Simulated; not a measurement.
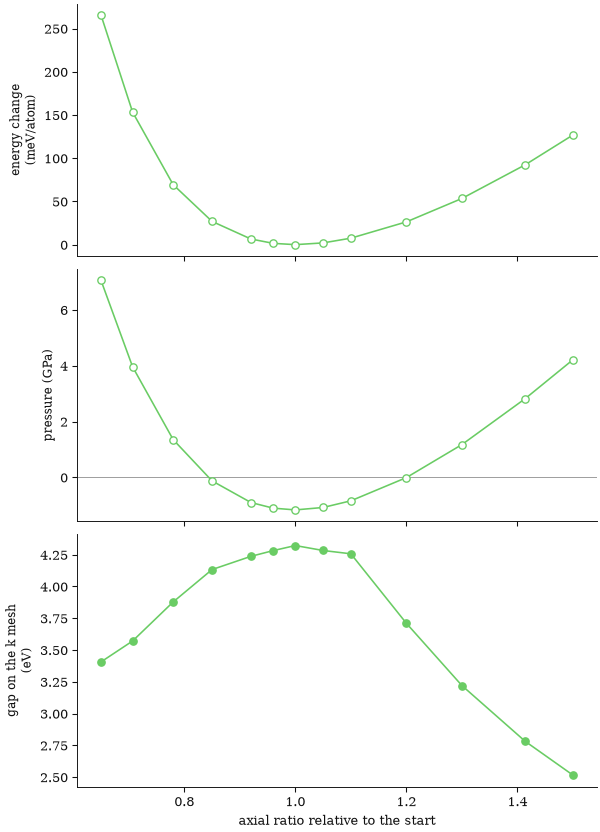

The picture above shows the energy change, pressure and gap on the k mesh against relative axial ratio for NaH, space group Fm-3m (No. 225).

Structure:
```yaml
crystal:
  lattice:
    - [0.00000, 2.44000, 2.44000]
    - [2.44000, 0.00000, 2.44000]
    - [2.44000, 2.44000, 0.00000]
  atoms:
    - { symbol: Na, position: [0.00000, 0.00000, 0.00000] }
    - { symbol: H, position: [0.50000, 0.50000, 0.50000] }
```

Computed with an electronic-structure code: deformation of a crystal at fixed volume, lengths along the axis scaled against those across it, fractional coordinates fixed, by plane-wave density functional theory with PAW datasets, free energies less that of the undisturbed cell, pressure positive in compression; scalar-relativistic. Level: r2SCAN, no spin polarisation.

- wave cutoff: 500 eV
- k mesh: 10×10×10
- occupations: Gaussian
- smearing width: 0.05 eV
- k shift: (0, 0, 0) (mesh steps)
- start: as given
- path: tetragonal
- axis direction: (0, 0, 1) (Cartesian unit vector)

At which relative axial ratio is the energy change least?

The lowest computed point is at relative axial ratio 1.000 (0 meV/atom).

What does the pressure do across the range?

It goes from 7.059 GPa at relative axial ratio 0.650 to 4.215 GPa at 1.500, not monotonically, with a low of −1.167 GPa at 1.000, and changes sign near 0.84 and 1.20.

Does the gap close anywhere in the range?

It stays open and runs from 3.406 eV at relative axial ratio 0.650 to 2.515 eV at 1.500, with its largest value, 4.322 eV, at 1.000.

Note: reference crystal is not relaxed.

Cost: 13 of the runs behind this (r2SCAN single point; inputs of 2 atoms) needed 1.5 to 3.1 s of wall time each (median 2.1 s), on one thread (processor not recorded). The program was a development build.
